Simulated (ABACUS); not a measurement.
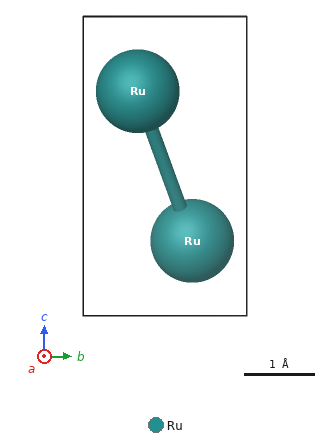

The input geometry (ball-and-stick view of the cell of the calculation, along the a axis). Near neighbours in the crystal (not all of them lie inside the picture): Ru has 12 Ru at 2.65 to 2.71 Å.

# Run report: Ru, geometry relaxation (part 1 of 5)

The run: geometry relaxation of Ru (P6₃/mmc, 2 atoms in the cell). Method and program: Kohn-Sham DFT of a periodic cell, PBE, SPMS ONCV 1.0 PBE, no spin polarisation (ABACUS 3.10.1).

The structure derives from an entry of the Crystallography Open Database.

The input:
```
INPUT_PARAMETERS
suffix              Ru
calculation         cell-relax
basis_type          lcao
pseudo_dir          ./
orbital_dir         ./
symmetry            1
dft_functional      pbe
ecutwfc             100
pseudo_rcut         10
nspin               1
nbands              20
ks_solver           genelpa
smearing_method     fd
smearing_sigma      0.00367493
scf_thr             1e-07
scf_nmax            100
mixing_type         broyden
mixing_beta         0.7
cal_force           1
cal_stress          1
out_mul             1
relax_nmax          60
force_thr_ev        0.02
relax_method        cg
out_stru            1
stress_thr          0.2
```

File STRU:
```
ATOMIC_SPECIES
Ru 101.0700 44_Ru_16_2.3_2.5_pbe_n_v1.0.upf

NUMERICAL_ORBITAL
Ru_confined-atom_7au_3s2p2d1f.orb

LATTICE_CONSTANT
1.8897261246

LATTICE_VECTORS
2.7058000000 0.0000000000 0.0000000000
-1.3529000000 2.3432915376 0.0000000000
0.0000000000 0.0000000000 4.2819000000

ATOMIC_POSITIONS
Cartesian

Ru
0.0
2
1.3529000001 0.7810971791 3.2114250000 1 1 1
-0.0000000001 1.5621943585 1.0704750000 1 1 1
```

File KPT:
```
K_POINTS
0
Gamma
10 10 6 0 0 0
```

Run on 4 threads of Intel Xeon @ 2.50GHz (Skylake/Cascade Lake), 16 GiB of memory available, shared host.

Launch command:
```bash
OMP_NUM_THREADS=1 mpirun -np 4 abacus > log
```

Output:
```
ABACUS v3.10.1

               Atomic-orbital Based Ab-initio Computation at UStc

 ------------------------------------------------------------------------------------

 READING GENERAL INFORMATION
                           global_out_dir = OUT.Ru/
                           global_in_card = INPUT
                               pseudo_dir = ./
                              orbital_dir = ./
                                    DSIZE = 4
                                    GSIZE = 1

 READING UNITCELL INFORMATION
                                    ntype = 1
                  lattice constant (Bohr) = 1.88973
              lattice constant (Angstrom) = 1

 READING ATOM TYPE 1
                               atom label = Ru
                      L=0, number of zeta = 3
                      L=1, number of zeta = 2
                      L=2, number of zeta = 2
                      L=3, number of zeta = 1
             number of atom for this type = 2

                        TOTAL ATOM NUMBER = 2
CARTESIAN COORDINATES ( UNIT =       1.889726124600 Bohr ).
    atom                   x                   y                   z     mag                  vx                  vy                  vz
tauc_Ru1            1.3529000001        0.7810971791        3.2114250000  0.0000        0.0000000000        0.0000000000        0.0000000000
tauc_Ru2           -0.0000000001        1.5621943585        1.0704750000  0.0000        0.0000000000        0.0000000000        0.0000000000

                          Volume (Bohr^3) = 183.213
                             Volume (A^3) = 27.1493

 Lattice vectors: (Cartesian coordinate: in unit of a_0)
              +2.7058                  +0                  +0
              -1.3529            +2.34329                  +0
                   +0                  +0             +4.2819
 Reciprocal vectors: (Cartesian coordinate: in unit of 2 pi/a_0)
            +0.369576           +0.213375                  -0
                   -0            +0.42675                  -0
                   +0                  -0           +0.233541
 The esolver type has been set to : ksdft_lcao

                PAO radial cut off (Bohr) = 10

 Read in pseudopotential file is 44_Ru_16_2.3_2.5_pbe_n_v1.0.upf
                     pseudopotential type = NC
          exchange-correlation functional = PBE
                 nonlocal core correction = 1
                        valence electrons = 16
                                     lmax = 2
                           number of zeta = 4
                     number of projectors = 6
                           L of projector = 0
                           L of projector = 0
                           L of projector = 1
                           L of projector = 1
                           L of projector = 2
                           L of projector = 2
     initial pseudo atomic orbital number = 20

 SETUP THE ELECTRONS NUMBER
            electron number of element Ru = 16
      total electron number of element Ru = 32
            AUTOSET number of electrons:  = 32
                           occupied bands = 16
                                   NLOCAL = 52
                                   NBANDS = 20
                                   NBANDS = 20
                                   NLOCAL = 52

%%%%%%%%%%%%%%%%%%%%%%%%%%%%%%%%%%%%%%%%%%%%%%%%%%%%%%%%%%%%%%%%%%%%%%%%%%%%%%%%%%%%%%%%%%%%%%%%%%%%%%%%%%
 Warning: the number of valence electrons in pseudopotential > 8 for Ru: [Kr] 4d7 5s1
 Pseudopotentials with additional electrons can yield (more) accurate outcomes, but may be less efficient.
 If you're confident that your chosen pseudopotential is appropriate, you can safely ignore this warning.
%%%%%%%%%%%%%%%%%%%%%%%%%%%%%%%%%%%%%%%%%%%%%%%%%%%%%%%%%%%%%%%%%%%%%%%%%%%%%%%%%%%%%%%%%%%%%%%%%%%%%%%%%%

 SETUP THE PLANE WAVE BASIS
 energy cutoff for charge/potential (unit:Ry) = 400
            fft grid for charge/potential = [ 36, 36, 54 ]
                        fft grid division = [ 4, 4, 2 ]
        big fft grid for charge/potential = [ 9, 9, 27 ]
                                     nbxx = 567
                                     nrxx = 18144

 SETUP PLANE WAVES FOR CHARGE/POTENTIAL
                    number of plane waves = 24675
                         number of sticks = 721

 PARALLEL PW FOR CHARGE/POTENTIAL
     PROC   COLUMNS(POT)             PW
        1            180           6168
        2            181           6171
        3            180           6168
        4            180           6168
 --------------- sum -------------------
        4            721          24675
                            number of |g| = 1115
                                  max |g| = 36.1706
                                  min |g| = 0.182116

----------- Double Check Mixing Parameters Begin ------------
mixing_type: broyden
mixing_beta: 0.7
mixing_gg0: 1
mixing_gg0_min: 0.1
mixing_ndim: 8
----------- Double Check Mixing Parameters End ------------

 LATTICE VECTORS: (CARTESIAN COORDINATE: IN UNIT OF A0)
              +2.7058                  +0                  +0
              -1.3529            +2.34329                  +0
                   +0                  +0             +4.2819
                       right hand lattice = 1
                                   NORM_A = 2.7058
                                   NORM_B = 2.7058
                                   NORM_C = 4.2819
                           ALPHA (DEGREE) = 90
                           BETA  (DEGREE) = 90
                           GAMMA (DEGREE) = 120

 The lattice vectors have been changed (STRU_SIMPLE.cif)

(for optimal symmetric configuration:)
                             BRAVAIS TYPE = 4
                     BRAVAIS LATTICE NAME = 04. Hexagonal cell
                                    ibrav = 4
                                    IBRAV = 4
                                  BRAVAIS = HEXAGONAL CELL
                       LATTICE CONSTANT A = 2.7058
                                C/A RATIO = 1.58249
Original cell was already a primitive cell.
                        ROTATION MATRICES = 24
              PURE POINT GROUP OPERATIONS = 12
                   SPACE GROUP OPERATIONS = 24
                                       C2 = 3
                                       C3 = 2
                                       C4 = 0
                                       C6 = 0
                                       S1 = 3
                                       S3 = 0
                                       S4 = 0
                                       S6 = 2
                              POINT GROUP = D_3d
                                       C2 = 7
                                       C3 = 2
                                       C4 = 0
                                       C6 = 2
                                       S1 = 7
                                       S3 = 2
                                       S4 = 0
                                       S6 = 2
               POINT GROUP IN SPACE GROUP = D_6h

 SETUP K-POINTS
                                    nspin = 1
                   Input type of k points = Monkhorst-Pack(Gamma)
                                   nkstot = 600
                       right hand lattice = 1
(for reciprocal lattice: )
                             BRAVAIS TYPE = 4
                     BRAVAIS LATTICE NAME = 04. Hexagonal cell
                                    ibrav = 4
                       right hand lattice = 1
(for k-lattice: )
                             BRAVAIS TYPE = 4
                     BRAVAIS LATTICE NAME = 04. Hexagonal cell
                                    ibrav = 4
                       right hand lattice = 1
                        ROTATION MATRICES = 24
                               nkstot_ibz = 56
K-POINTS REDUCTION ACCORDING TO SYMMETRY
     IBZ    DIRECT_X    DIRECT_Y    DIRECT_Z  WEIGHT  ibz2bz
       1  0.00000000  0.00000000  0.00000000  0.0017       0
       2 -0.10000000  0.10000000  0.00000000  0.0100       1
       3 -0.20000000  0.20000000  0.00000000  0.0100       2
       4 -0.30000000  0.30000000  0.00000000  0.0100       3
       5 -0.40000000  0.40000000  0.00000000  0.0100       4
       6  0.50000000  0.50000000  0.00000000  0.0050       5
       7 -0.10000000  0.20000000  0.00000000  0.0100      11
       8 -0.20000000  0.30000000  0.00000000  0.0200      12
       9 -0.30000000  0.40000000  0.00000000  0.0200      13
      10  0.50000000  0.40000000  0.00000000  0.0200      14
      11 -0.20000000  0.40000000  0.00000000  0.0100      22
      12  0.50000000  0.30000000  0.00000000  0.0200      23
      13  0.40000000  0.40000000  0.00000000  0.0100      24
      14  0.40000000  0.30000000  0.00000000  0.0100      33
      15  0.00000000  0.00000000  0.16666667  0.0033     100
      16 -0.10000000  0.10000000  0.16666667  0.0200     101
      17 -0.20000000  0.20000000  0.16666667  0.0200     102
      18 -0.30000000  0.30000000  0.16666667  0.0200     103
      19 -0.40000000  0.40000000  0.16666667  0.0200     104
      20  0.50000000  0.50000000  0.16666667  0.0100     105
      21 -0.10000000  0.20000000  0.16666667  0.0200     111
      22 -0.20000000  0.30000000  0.16666667  0.0400     112
      23 -0.30000000  0.40000000  0.16666667  0.0400     113
      24  0.50000000  0.40000000  0.16666667  0.0400     114
      25 -0.20000000  0.40000000  0.16666667  0.0200     122
      26  0.50000000  0.30000000  0.16666667  0.0400     123
      27  0.40000000  0.40000000  0.16666667  0.0200     124
      28  0.40000000  0.30000000  0.16666667  0.0200     133
      29  0.00000000  0.00000000  0.33333333  0.0033     200
      30 -0.10000000  0.10000000  0.33333333  0.0200     201
[... 26 further k points ...]

                               nkstot now = 56
[... K-POINTS DIRECT COORDINATES: 56 rows ...]

           k-point number in this process = 56
       minimum distributed K point number = 56
[... stars of the k points ...]

[... K-POINTS CARTESIAN COORDINATES: 56 rows ...]

[... K-POINTS DIRECT COORDINATES: 56 rows ...]

 SETUP PLANE WAVES FOR WAVE FUNCTIONS
     energy cutoff for wavefunc (unit:Ry) = 100
              fft grid for wave functions = [ 36, 36, 54 ]
                    number of plane waves = 4439
                         number of sticks = 235

 PARALLEL PW FOR WAVE FUNCTIONS
     PROC   COLUMNS(POT)             PW
        1             56           1110
        2             60           1110
        3             59           1109
        4             60           1110
 --------------- sum -------------------
        4            235           4439

 SET NONLOCAL PSEUDOPOTENTIAL PROJECTORS
 max number of nonlocal projetors among all species is 6

 -------------------------------------------
 STEP OF RELAXATION : 1
 -------------------------------------------

 SETUP SEARCHING RADIUS FOR PROGRAM TO SEARCH ADJACENT ATOMS
                  longest orb rcut (Bohr) = 7
   longest nonlocal projector rcut (Bohr) = 2.54
                     search radius (Bohr) = 19.1
              searching radius is (Bohr)) = 19.1
         searching radius unit is (Bohr)) = 1.89
                         PeriodicBoundary = 1
                        Radius(unit:lat0) = 10.1
                                   glayer = [ 6, 6, 4 ]
                             glayer_minus = [ 5, 5, 3 ]

Find the coordinate range of the input atom(unit:lat0).
                                  min_tau = [ -20.3, -10.9, -11.8 ]
                                  max_tau = [ 21.6, 13.3, 16.1 ]
                                BoxNumber = [ 11, 11, 7 ]

 SETUP EXTENDED REAL SPACE GRID FOR GRID INTEGRATION
                          real space grid = [ 36, 36, 54 ]
                 big cell numbers in grid = [ 9, 9, 27 ]
             meshcell numbers in big cell = [ 4, 4, 2 ]
                        extended fft grid = [ 15, 15, 24 ]
                dimension of extened grid = [ 40, 40, 76 ]
                            UnitCellTotal = 75
              Atom number in sub-FFT-grid = 2
    Local orbitals number in sub-FFT-grid = 52
                                ParaV.nnr = 76726
                                 init_chg = atomic

 LCAO ALGORITHM --------------- ION=   1  ELEC=   1--------------------------------

 Density error is 0.0790759282759
----------------------------------------------------------
     Energy           Rydberg                 eV
----------------------------------------------------------
 E_KohnSham     -403.2879053451      -5487.0134471783
 E_Harris       -409.1862601126      -5567.2646808420
 E_Fermi        1.8322970610         24.9296804587
----------------------------------------------------------

 LCAO ALGORITHM --------------- ION=   1  ELEC=   2--------------------------------

 Density error is 0.0187037611682
----------------------------------------------------------
     Energy           Rydberg                 eV
----------------------------------------------------------
 E_KohnSham     -403.3470852987      -5487.8186317550
 E_Harris       -401.6682618809      -5464.9770673363
 E_Fermi        1.7246604396         23.4652090932
----------------------------------------------------------

 LCAO ALGORITHM --------------- ION=   1  ELEC=   3--------------------------------

 Density error is 0.00461330605041
----------------------------------------------------------
     Energy           Rydberg                 eV
----------------------------------------------------------
 E_KohnSham     -403.3517953313      -5487.8827150354
 E_Harris       -403.5008301645      -5489.9104379670
 E_Fermi        1.7493694417         23.8013923145
----------------------------------------------------------

 LCAO ALGORITHM --------------- ION=   1  ELEC=   4--------------------------------

 Density error is 0.000193887199344
----------------------------------------------------------
     Energy           Rydberg                 eV
----------------------------------------------------------
 E_KohnSham     -403.3518255316      -5487.8831259316
 E_Harris       -403.3391511307      -5487.7106818610
 E_Fermi        1.7464049912         23.7610588957
----------------------------------------------------------

 LCAO ALGORITHM --------------- ION=   1  ELEC=   5--------------------------------

 Density error is 2.68778601709e-05
----------------------------------------------------------
     Energy           Rydberg                 eV
```

Time and hardware: the PBE cell relaxation behind this (2 atoms in its input) needed 58 s on 4 MPI ranks of Intel Xeon Platinum 8259CL (Skylake/Cascade Lake). The machine was shared with other jobs.
